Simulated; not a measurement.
Structure data:

Space group P6_3mc (No. 186). a = 3.315 Å, b = 3.315 Å, c = 5.118 Å, α = 90.00°, β = 90.00°, γ = 120.00°
```tsv
atom	site	symmetry	x	y	z
Mg	2b	3m.	0.3333	0.6667	0.0062
O	2b	3m.	0.3333	0.6667	0.3984
```

> Say what kind of structure these coordinates give.

The stoichiometry is MgO. The atoms follow space group P6_3mc (No. 186); the Bravais lattice is primitive hexagonal. It belongs to the family called wurtzite. Atoms per cell: 4 (2 Mg, 2 O). Each Mg is bonded to four O in a tetrahedral arrangement at 1.99 to 2.01 Å. Around each O lie four Mg in a tetrahedral arrangement at 1.99 to 2.01 Å. The bonds build a three-dimensional framework.

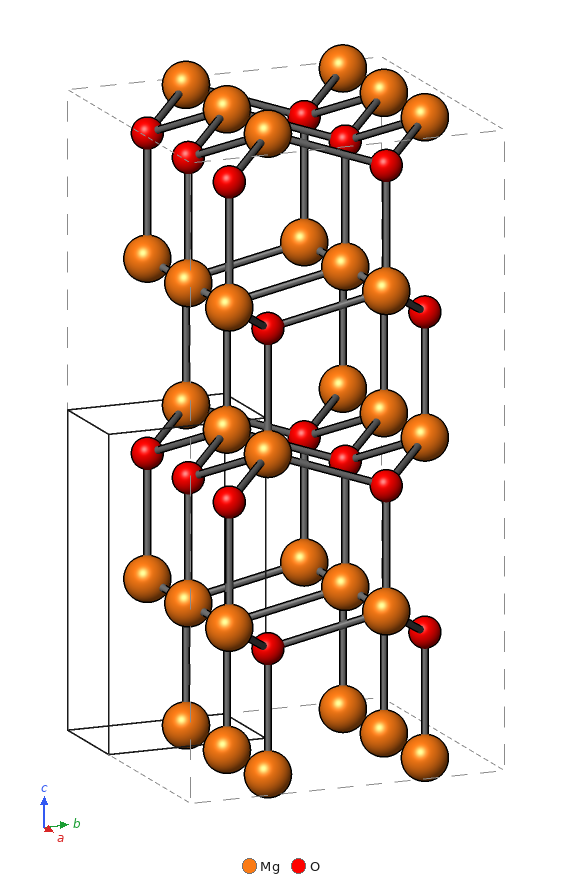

The crystal in a ball-and-stick representation, seen slightly off an axis. The structure is repeated 3×2×2 times; solid lines mark one conventional unit cell.

It goes back to a structure based on an entry of the Materials Project. The geometry was optimised with DFT PBE, scalar-relativistic, plane waves, PAW.

Time and hardware: a run of the PBE cell relaxation behind this (4 atoms in its input) needed 15 s (wall time) on 4 threads of Intel Xeon Platinum 8259CL (Skylake/Cascade Lake), with a peak memory of 0.47 GiB. The host was shared, so the time is rough. The program was a development build.
